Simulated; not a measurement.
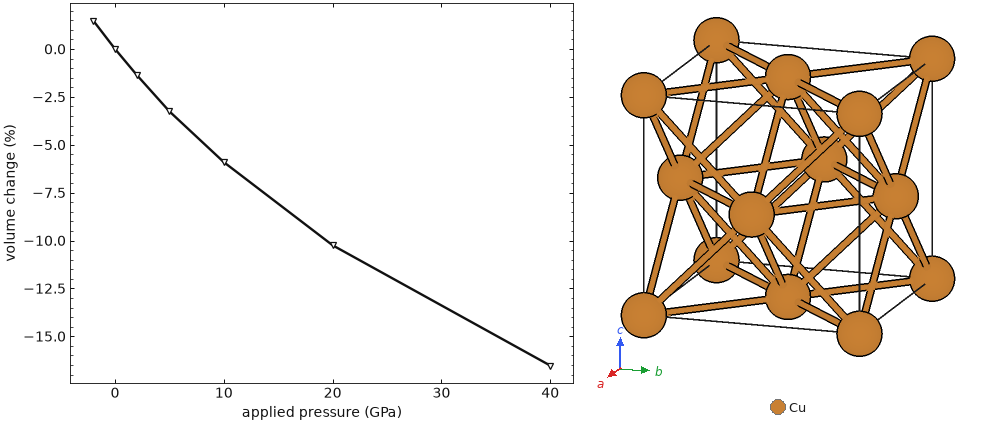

The plot gives the computed volume change against applied pressure for Cu, space group Fm-3m (No. 225). The conventional cell is drawn beside the plot.

Structure:
```yaml
crystal:
  lattice:
    - [0.00000, 1.81490, 1.81490]
    - [1.81490, 0.00000, 1.81490]
    - [1.81490, 1.81490, 0.00000]
  atoms:
    - { symbol: Cu, position: [0.00000, 0.00000, 0.00000] }
```

Calculation: volume, enthalpy and cell of a crystal along a series of hydrostatic pressures at zero temperature, keeping its symmetry; changes are against the given cell; the k mesh follows the cell and the gap; plane waves with PAW datasets, Γ-centred k mesh; energies extrapolated to zero smearing. Level: PBE, no spin polarisation.

```tsv
setting	value
wave cutoff	420 eV
occupations	Gaussian
k mesh at zero pressure	20×20×20
smearing width at zero pressure	0.1 eV
```

From this curve and the settings, what does the calculation give for the change of a and enthalpy change at the same points?

The change of a falls from 0.49 % at applied pressure −2 GPa to −5.84 % at 40 GPa. The enthalpy change rises from −0.15 eV/atom at applied pressure −2 GPa to 2.70 eV/atom at 40 GPa.

| applied pressure (GPa) | change of a (%) | enthalpy change (eV/atom) |
| --- | --- | --- |
| −2 | 0.49 | −0.15 |
| 0 | 0.00 | 0.00 |
| 2 | −0.46 | 0.15 |
| 5 | −1.10 | 0.37 |
| 10 | −2.01 | 0.72 |
| 20 | −3.54 | 1.41 |
| 40 | −5.84 | 2.70 |

Timing: 7 timed runs behind this took 7.4 to 11 s of wall time each (median 9.8 s), on one thread of Arm Neoverse V2 or Intel Xeon 6975P-C (Granite Rapids). Among them: PBE cell relaxation, 11 s. Launch command: `dft run input.yaml --threads 1 --pin off --max-ram 2560MiB --backend cpu --events-out ev --progress --plain --runs-dir out`. The hosts were shared, and the program was a development build.
